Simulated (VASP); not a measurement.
**Molecular dynamics, with input and output: KCSN (part 4 of 7)**

Continued. System: KCSN (16 atoms in the cell). Method: Kohn-Sham DFT of a periodic cell, PBE, VASP PAW PBE potentials, recommended, no spin polarisation (VASP 6.6.1); cutoff 520 eV, 1×1×1 k-mesh, fermi-dirac of 0.05 eV. The structure derives from a Materials Project entry. It belongs to a series of runs on one base structure; here: dynamics from the start.

Geometry of the input (Å; fractional positions):
```
6.8499  0.0000  0.0000
0.0000  6.7033  0.0000
0.0000  0.0000  7.7665
K  0.8012  0.7500  0.5000
K  0.1988  0.2500  0.0000
K  0.1988  0.2500  0.5000
K  0.8012  0.7500  0.0000
C  0.2317  0.7128  0.7500
C  0.2317  0.7872  0.2500
C  0.7683  0.2872  0.2500
C  0.7683  0.2128  0.7500
S  0.3952  0.8897  0.7500
S  0.3952  0.6103  0.2500
S  0.6048  0.3897  0.7500
S  0.6048  0.1103  0.2500
N  0.8883  0.0838  0.7500
N  0.8883  0.4162  0.2500
N  0.1117  0.5838  0.7500
N  0.1117  0.9162  0.2500
```

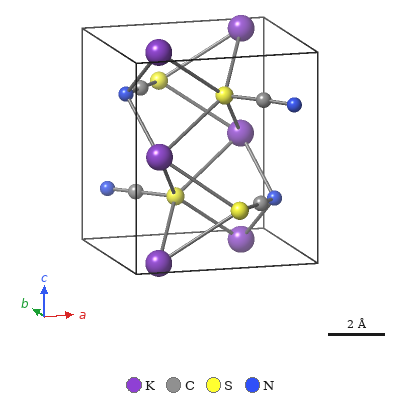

Fig. 1: The geometry at step 3 of the log (ball-and-stick view of the cell of the calculation, seen slightly off an axis).

### Parts of OUTCAR, continued
```
 -----------------------------------------------------------------------------------
    total drift:                                0.016922      0.003498      0.010206

  FREE ENERGIE OF THE ION-ELECTRON SYSTEM (eV)
  ---------------------------------------------------
  free  energy   TOTEN  =       -96.1784703466 eV

  energy  without entropy=      -96.1784703466  energy(sigma->0) =      -96.17847035

  ENERGY OF THE ELECTRON-ION-THERMOSTAT SYSTEM (eV)
  ---------------------------------------------------
% ion-electron   TOTEN  =       -96.178470  see above
  kinetic energy EKIN   =         1.371313
  kin. lattice  EKIN_LAT=         0.000000  (temperature  707.26 K)
  nose potential ES     =         0.000000
  nose kinetic   EPS    =         0.000000
  ---------------------------------------------------
  total energy   ETOTAL =       -94.807157 eV

--------------------------------------- Ionic step       40  -------------------------------------------

 number of electron      95.9999998 magnetization

 Free energy of the ion-electron system (eV)
  ---------------------------------------------------
  ext. energy  EPLUGINS =         0.00000000
  ---------------------------------------------------
  free energy    TOTEN  =       -96.50182047 eV

  energy without entropy =      -96.50182047  energy(sigma->0) =      -96.50182047

 E-fermi :   1.3296     XC(G=0):  -7.8223     alpha+bet : -7.2146

 val. band max:        0.0796234367   @ k =   0.0000   0.0000   0.0000
 cond. band min:       3.8399555040   @ k =   0.0000   0.0000   0.0000
 fundamental gap:      3.7603320673
 Fermi energy:         1.3295677113

 k-point     1 :       0.0000    0.0000    0.0000
  band No.  band energies     occupation
      1     -29.3672      2.00000
      2     -29.3383      2.00000
      3     -28.7463      2.00000
      4     -28.4892      2.00000
      5     -17.4595      2.00000
      6     -17.2317      2.00000
      7     -17.0727      2.00000
      8     -16.6932      2.00000
      9     -14.0667      2.00000
     10     -13.5400      2.00000
     11     -13.2285      2.00000
     12     -12.9820      2.00000
     13     -12.9045      2.00000
     14     -12.8392      2.00000
     15     -12.7978      2.00000
     16     -12.7717      2.00000
     17     -12.7574      2.00000
     18     -12.6941      2.00000
     19     -12.3347      2.00000
     20     -12.2366      2.00000
     21     -12.2076      2.00000
     22     -12.0345      2.00000
     23     -11.9884      2.00000
     24     -11.9591      2.00000
     25      -6.3019      2.00000
     26      -6.2616      2.00000
     27      -5.8478      2.00000
     28      -5.6504      2.00000
     29      -4.4727      2.00000
     30      -4.3390      2.00000
     31      -4.2161      2.00000
     32      -4.1513      2.00000
     33      -4.0514      2.00000
     34      -4.0206      2.00000
     35      -3.6341      2.00000
     36      -3.5549      2.00000
     37      -3.4853      2.00000
     38      -3.3615      2.00000
     39      -3.2221      2.00000
     40      -3.1991      2.00000
     41      -1.6178      2.00000
     42      -1.1694      2.00000
     43      -0.9302      2.00000
     44      -0.8550      2.00000
     45      -0.5517      2.00000
     46      -0.4652      2.00000
     47      -0.3828      2.00000
     48       0.0796      2.00000
     49       3.8400      0.00000
     50       4.1033      0.00000
     51       4.2691      0.00000
     52       4.3709      0.00000
     53       4.5646      0.00000
     54       5.0618      0.00000
     55       5.1126      0.00000
     56       5.1422      0.00000
     57       5.2645      0.00000
     58       5.4317      0.00000
     59       5.7552      0.00000
     60       5.8424      0.00000
 [bands above 60 left out]

------------------------ aborting loop because EDIFF is reached ----------------------------------------

  FORCE on cell =-STRESS in cart. coord.  units (eV):
  Direction    XX          YY          ZZ          XY          YZ          ZX
  --------------------------------------------------------------------------------------
  -------------------------------------------------------------------------------------
  Total        4.8850076      2.8451452      4.3231992     -2.5756470      0.1981838     -0.9018728
  in kB       21.9468161     12.7823506     19.4227864    -11.5715792      0.8903781     -4.0518335
  external PRESSURE =      18.0506510 kB  Pullay stress =       0.0000000 kB

 VOLUME and BASIS-vectors are now :
 -----------------------------------------------------------------------------
  energy-cutoff  :      520.00
  volume of cell :      356.62
      direct lattice vectors                 reciprocal lattice vectors
     6.849922000  0.000000000  0.000000000     0.145987064  0.000000000  0.000000000
     0.000000000  6.703341000  0.000000000     0.000000000  0.149179342  0.000000000
     0.000000000  0.000000000  7.766536000     0.000000000  0.000000000  0.128757531

 POSITION                                       TOTAL-FORCE (eV/Angst)
 -----------------------------------------------------------------------------------
      5.26380      5.09984      4.12086         0.039403      0.099427     -0.484523
      1.20088      1.43285      0.03479         0.069901      0.218963      0.031179
      1.67291      1.77241      4.10522        -0.287849     -0.012200     -0.645550
      5.47766      4.91247      7.76074         0.134461      0.192872      0.227778
      1.63942      4.61700      5.92176        -0.275277     -0.635555      0.322987
      1.77448      5.31352      1.76372         0.980726     -1.092644      0.000249
      5.27797      2.00404      1.79701        -4.285485     -3.533222      0.749184
      5.22773      1.60365      5.55270         4.824812     -4.869761     -1.188636
      2.45589      6.04626      5.79304        -0.034373     -0.897021      0.047046
      2.85831      4.09519      1.69322        -0.258457     -0.064676      0.158233
      4.14777      2.63146      5.96808        -2.173039      2.082414      0.758166
      3.98094      0.92995      1.97821         1.624207      0.757751     -0.088219
      6.08306      0.74543      5.30406        -2.433882      2.527633      0.608871
      6.19368      2.67988      1.62203         2.990968      2.499790     -0.401547
      1.09277      3.55494      6.07590         0.331849      1.795158     -0.281953
      0.96651      6.16335      1.82416        -1.263859      0.937608      0.198306
 -----------------------------------------------------------------------------------
    total drift:                               -0.015896      0.006538      0.011572

  FREE ENERGIE OF THE ION-ELECTRON SYSTEM (eV)
  ---------------------------------------------------
  free  energy   TOTEN  =       -96.5018204703 eV

  energy  without entropy=      -96.5018204703  energy(sigma->0) =      -96.50182047

  ENERGY OF THE ELECTRON-ION-THERMOSTAT SYSTEM (eV)
  ---------------------------------------------------
% ion-electron   TOTEN  =       -96.501820  see above
  kinetic energy EKIN   =         1.681836
  kin. lattice  EKIN_LAT=         0.000000  (temperature  867.41 K)
  nose potential ES     =         0.000000
  nose kinetic   EPS    =         0.000000
  ---------------------------------------------------
  total energy   ETOTAL =       -94.819985 eV
```

### CONTCAR
```
KCSN
   1.00000000000000
     6.8499220000000003    0.0000000000000000    0.0000000000000000
     0.0000000000000000    6.7033410000000000    0.0000000000000000
     0.0000000000000000    0.0000000000000000    7.7665360000000003
  K               C               S               N
     4     4     4     4
Direct
     0.7684463087377849    0.7607906105771129    0.5305922199377944
     0.1753133696278220    0.2137518374128916    0.0044792901823238
     0.2442232549771252    0.2644074807045824    0.5285778771115937
     0.7996669391046867    0.7328388960566404   -0.0007460470520729
     0.2393341189396004    0.6887611441681746    0.7624715857298210
     0.2590511302308821    0.7926674444509711    0.2270918345920991
     0.7705147765616484    0.2989612439864842    0.2313783769025568
     0.7631805396715353    0.2392317921665434    0.7149521123871345
     0.3585287846229916    0.9019767990696361    0.7458970753545704
     0.4172757644061700    0.6109176795205765    0.2180153340829336
     0.6055205322556503    0.3925600952748678    0.7684358026182856
     0.5811651422108738    0.1387295378523017    0.2547087926197162
     0.8880487540541367    0.1112026861434943    0.6829375330166334
     0.9041978184516835    0.3997832357634311    0.2088490768783537
     0.1595296770030404    0.5303236138159152    0.7823181277156214
     0.1410981244197687    0.9194445153026848    0.2348741599957521

 -0.54086063E-02  0.19977930E-02  0.42135105E-02
 -0.39400814E-02 -0.54832044E-02  0.12416111E-02
  0.69234438E-02  0.24599831E-02  0.32668541E-02
  0.13389833E-03 -0.23889527E-02  0.70401369E-03
 -0.25059145E-02  0.18235742E-03 -0.14040174E-02
  0.58318699E-02 -0.46554974E-02 -0.49359594E-02
 -0.22467920E-01 -0.13803396E-01  0.41178161E-02
  0.11539807E-01 -0.54494377E-02 -0.15306400E-01
 -0.61292757E-02 -0.29972280E-02  0.57974702E-03
  0.34420712E-02 -0.39275306E-03 -0.56043032E-02
 -0.31304120E-02  0.29225843E-02  0.62936143E-02
  0.33382794E-02  0.75506391E-02 -0.10110113E-03
 -0.18592277E-02  0.52530626E-02 -0.10391788E-01
  0.94510217E-02  0.19805070E-02 -0.98411455E-02
  0.11318170E-01  0.18846102E-02  0.75779647E-02
 -0.31136522E-03  0.45477648E-02 -0.13049990E-02

           1
   1.00000000000000
  0.10000000E+01  0.00000000E+00  0.00000000E+00  0.00000000E+00
  0.76765672E+00  0.76108864E+00  0.53113474E+00
  0.17473817E+00  0.21293386E+00  0.46391570E-02
  0.24523399E+00  0.26477446E+00  0.52899851E+00
  0.79968649E+00  0.73248251E+00  0.99934460E+00
  0.23896829E+00  0.68878835E+00  0.76229081E+00
  0.25990251E+00  0.79197294E+00  0.22645629E+00
  0.76723475E+00  0.29690206E+00  0.23190858E+00
  0.76486520E+00  0.23841885E+00  0.71298130E+00
  0.35763399E+00  0.90152967E+00  0.74597172E+00
  0.41777826E+00  0.61085909E+00  0.21729374E+00
  0.60506353E+00  0.39299608E+00  0.76924615E+00
  0.58165249E+00  0.13985594E+00  0.25469578E+00
  0.88777733E+00  0.11198633E+00  0.68159951E+00
  0.90557755E+00  0.40007869E+00  0.20758196E+00
  0.16118198E+00  0.53060476E+00  0.78329385E+00
  0.14105267E+00  0.92012295E+00  0.23470613E+00
  0.00000000E+00  0.00000000E+00  0.00000000E+00
  0.00000000E+00  0.00000000E+00  0.00000000E+00
  0.00000000E+00  0.00000000E+00  0.00000000E+00
  0.00000000E+00  0.00000000E+00  0.00000000E+00
  0.00000000E+00  0.00000000E+00  0.00000000E+00
  0.00000000E+00  0.00000000E+00  0.00000000E+00
  0.00000000E+00  0.00000000E+00  0.00000000E+00
  0.00000000E+00  0.00000000E+00  0.00000000E+00
  0.00000000E+00  0.00000000E+00  0.00000000E+00
  0.00000000E+00  0.00000000E+00  0.00000000E+00
  0.00000000E+00  0.00000000E+00  0.00000000E+00
  0.00000000E+00  0.00000000E+00  0.00000000E+00
  0.00000000E+00  0.00000000E+00  0.00000000E+00
  0.00000000E+00  0.00000000E+00  0.00000000E+00
  0.00000000E+00  0.00000000E+00  0.00000000E+00
  0.00000000E+00  0.00000000E+00  0.00000000E+00
  0.00000000E+00  0.00000000E+00  0.00000000E+00
  0.00000000E+00  0.00000000E+00  0.00000000E+00
  0.00000000E+00  0.00000000E+00  0.00000000E+00
  0.00000000E+00  0.00000000E+00  0.00000000E+00
  0.00000000E+00  0.00000000E+00  0.00000000E+00
  0.00000000E+00  0.00000000E+00  0.00000000E+00
  0.00000000E+00  0.00000000E+00  0.00000000E+00
  0.00000000E+00  0.00000000E+00  0.00000000E+00
  0.00000000E+00  0.00000000E+00  0.00000000E+00
  0.00000000E+00  0.00000000E+00  0.00000000E+00
  0.00000000E+00  0.00000000E+00  0.00000000E+00
  0.00000000E+00  0.00000000E+00  0.00000000E+00
  0.00000000E+00  0.00000000E+00  0.00000000E+00
  0.00000000E+00  0.00000000E+00  0.00000000E+00
  0.00000000E+00  0.00000000E+00  0.00000000E+00
  0.00000000E+00  0.00000000E+00  0.00000000E+00
```

### Trajectory as extended XYZ (Å, eV, eV/Å), 40 frames, from step=0 to step=39
```
16
Lattice="6.8499 0.0000 0.0000 0.0000 6.7033 0.0000 0.0000 0.0000 7.7665" Properties=species:S:1:pos:R:3:forces:R:3 step=0 energy=-97.54304 temperature=1401.1
K     5.4884    5.0275    3.8833    0.0438   0.0000   0.0000
K     1.3615    1.6758    0.0000   -0.0438   0.0000   0.0000
K     1.3615    1.6758    3.8833   -0.0438   0.0001   0.0000
K     5.4884    5.0275    0.0000    0.0437   0.0000  -0.0001
C     1.5871    4.7780    5.8249   -0.0897  -0.1788   0.0000
C     1.5871    5.2770    1.9416   -0.0897   0.1788   0.0000
C     5.2628    1.9253    1.9416    0.0897   0.1789   0.0000
C     5.2628    1.4264    5.8249    0.0897  -0.1789   0.0000
S     2.7070    5.9638    5.8249   -0.0999   0.0133   0.0000
S     2.7070    4.0913    1.9416   -0.0999  -0.0133   0.0000
S     4.1430    2.6121    5.8249    0.0999   0.0133   0.0000
S     4.1430    0.7396    1.9416    0.0999  -0.0133   0.0000
N     6.0847    0.5615    5.8249   -0.1461   0.2066   0.0000
N     6.0847    2.7902    1.9416   -0.1461  -0.2066   0.0000
N     0.7652    3.9132    5.8249    0.1462   0.2066   0.0000
N     0.7652    6.1419    1.9416    0.1461  -0.2066   0.0000
16
Lattice="6.8499 0.0000 0.0000 0.0000 6.7033 0.0000 0.0000 0.0000 7.7665" Properties=species:S:1:pos:R:3:forces:R:3 step=1 energy=-97.40866 temperature=1332.6
K     5.4823    5.0294    3.8904    0.0474   0.0297  -0.0256
K     1.3574    1.6691    0.0006   -0.0318   0.0077   0.0027
K     1.3701    1.6782    3.8902   -0.0449   0.0034  -0.0216
K     5.4879    5.0243    7.7659    0.0414   0.0344   0.0113
C     1.5973    4.7758    5.8323   -0.6238  -0.6657  -0.0456
C     1.5889    5.2850    1.9376    0.7858  -0.7496  -0.0086
C     5.2763    1.9376    1.9346   -3.1823  -3.2126   0.0358
C     5.2554    1.4352    5.8248    1.8038  -1.9495  -0.1025
S     2.6965    5.9639    5.8231    0.2069   0.2678   0.0200
S     2.7122    4.0903    1.9348   -0.2633   0.1297   0.0092
S     4.1388    2.6175    5.8275    0.0965  -0.0031   0.0314
S     4.1400    0.7484    1.9429    0.2633   0.1118  -0.0120
N     6.0997    0.5522    5.8069   -1.8366   1.9582   0.0809
N     6.0707    2.7708    1.9342    2.9572   3.0410  -0.0135
N     0.7753    3.9053    5.8289    0.3732   0.4293   0.0272
N     0.7728    6.1399    1.9378   -0.5779   0.5572   0.0056
16
Lattice="6.8499 0.0000 0.0000 0.0000 6.7033 0.0000 0.0000 0.0000 7.7665" Properties=species:S:1:pos:R:3:forces:R:3 step=2 energy=-97.05419 temperature=1156.4
K     5.4762    5.0314    3.8976    0.0486   0.0489  -0.0529
K     1.3534    1.6624    0.0012   -0.0255   0.0183   0.0110
K     1.3787    1.6806    3.8971   -0.0452   0.0047  -0.0435
K     5.4873    5.0212    7.7653    0.0369   0.0627   0.0202
C     1.6070    4.7731    5.8397   -1.0753  -1.0842  -0.0884
C     1.5914    5.2925    1.9335    1.5948  -1.6050  -0.0104
C     5.2872    1.9473    1.9277   -6.6776  -6.8217   0.0738
C     5.2493    1.4425    5.8246    3.0054  -3.1642  -0.2470
S     2.6861    5.9641    5.8214    0.5033   0.5286   0.0358
S     2.7174    4.0894    1.9279   -0.4025   0.2519   0.0206
S     4.1346    2.6230    5.8301    0.1187  -0.0464   0.0596
S     4.1372    0.7573    1.9442    0.3635   0.1684  -0.0263
N     6.1134    0.5443    5.7890   -3.0628   3.2071   0.2048
N     6.0587    2.7536    1.9267    6.3514   6.5663  -0.0329
N     0.7855    3.8977    5.8328    0.5303   0.5778   0.0569
N     0.7800    6.1382    1.9340   -1.2647   1.2739   0.0122
16
Lattice="6.8499 0.0000 0.0000 0.0000 6.7033 0.0000 0.0000 0.0000 7.7665" Properties=species:S:1:pos:R:3:forces:R:3 step=3 energy=-96.69203 temperature=978.3
K     5.4700    5.0333    3.9048    0.0548   0.0599  -0.0721
K     1.3493    1.6557    0.0019   -0.0203   0.0301   0.0161
K     1.3874    1.6830    3.9040   -0.0510   0.0071  -0.0586
K     5.4868    5.0181    7.7647    0.0359   0.0794   0.0297
C     1.6158    4.7695    5.8470   -1.4015  -1.3767  -0.1337
C     1.5952    5.2986    1.9295    2.1766  -2.2324  -0.0197
C     5.2927    1.9516    1.9207   -9.1566  -9.3373   0.1189
C     5.2457    1.4473    5.8242    3.7256  -3.8639  -0.4019
S     2.6759    5.9644    5.8196    0.7724   0.7759   0.0487
S     2.7225    4.0886    1.9211   -0.4993   0.3478   0.0264
S     4.1305    2.6284    5.8328    0.2009  -0.1515   0.0868
S     4.1345    0.7662    1.9455    0.3470   0.1093  -0.0386
N     6.1251    0.5386    5.7712   -3.8572   3.9950   0.3460
N     6.0511    2.7409    1.9192    8.8535   9.1295  -0.0585
N     0.7962    3.8906    5.8368    0.5861   0.6196   0.0863
N     0.7864    6.1375    1.9301   -1.7629   1.7939   0.0178
16
Lattice="6.8499 0.0000 0.0000 0.0000 6.7033 0.0000 0.0000 0.0000 7.7665" Properties=species:S:1:pos:R:3:forces:R:3 step=4 energy=-96.57510 temperature=919.5
K     5.4639    5.0353    3.9119    0.0594   0.0595  -0.0913
K     1.3452    1.6490    0.0025   -0.0223   0.0463   0.0219
K     1.3960    1.6854    3.9109   -0.0663   0.0099  -0.0813
K     5.4862    5.0150    7.7640    0.0402   0.0871   0.0389
C     1.6235    4.7647    5.8542   -1.5619  -1.5126  -0.1705
C     1.6007    5.3030    1.9254    2.4084  -2.5053  -0.0302
C     5.2909    1.9483    1.9139   -9.3009  -9.4163   0.1538
C     5.2451    1.4490    5.8234    4.0113  -4.1071  -0.5492
S     2.6659    5.9650    5.8179    1.0000   0.9975   0.0550
S     2.7274    4.0878    1.9142   -0.5536   0.4145   0.0340
S     4.1264    2.6338    5.8355    0.3481  -0.3269   0.1108
S     4.1319    0.7751    1.9467    0.1878  -0.0870  -0.0470
N     6.1340    0.5357    5.7537   -4.2910   4.4015   0.4794
N     6.0495    2.7345    1.9117    9.1692   9.3995  -0.0831
N     0.8073    3.8838    5.8409    0.5240   0.5347   0.1155
N     0.7915    6.1380    1.9263   -1.9567   1.9952   0.0243
16
Lattice="6.8499 0.0000 0.0000 0.0000 6.7033 0.0000 0.0000 0.0000 7.7665" Properties=species:S:1:pos:R:3:forces:R:3 step=5 energy=-96.74632 temperature=1000.7
K     5.4578    5.0372    3.9190    0.0704   0.0413  -0.1113
K     1.3411    1.6423    0.0031   -0.0323   0.0587   0.0281
K     1.4045    1.6878    3.9178   -0.0845   0.0202  -0.1001
K     5.4857    5.0119    7.7634    0.0458   0.0725   0.0462
C     1.6300    4.7588    5.8613   -1.5500  -1.4608  -0.2024
C     1.6081    5.3054    1.9213    2.2227  -2.3628  -0.0354
C     5.2816    1.9375    1.9072   -6.9202  -6.8977   0.1714
C     5.2477    1.4473    5.8223    3.9304  -3.9702  -0.6735
S     2.6562    5.9659    5.8161    1.1802   1.1750   0.0644
S     2.7322    4.0872    1.9074   -0.5608   0.4505   0.0439
S     4.1224    2.6391    5.8382    0.5556  -0.5677   0.1283
S     4.1293    0.7840    1.9480   -0.1492  -0.4541  -0.0461
N     6.1400    0.5358    5.7365   -4.4215   4.4910   0.5948
N     6.0543    2.7345    1.9041    7.1612   7.2670  -0.0975
N     0.8187    3.8775    5.8450    0.3360   0.3141   0.1405
N     0.7952    6.1399    1.9225   -1.7781   1.8173   0.0300
```

Cost: the PBE dynamics run behind this (16 atoms in its input) needed 7.4 min of wall time on one MPI rank of Intel Xeon 6975P-C (Granite Rapids). Launch command: `mpirun -np 1 vasp_gam > vasp.out`. The host was shared with other jobs.
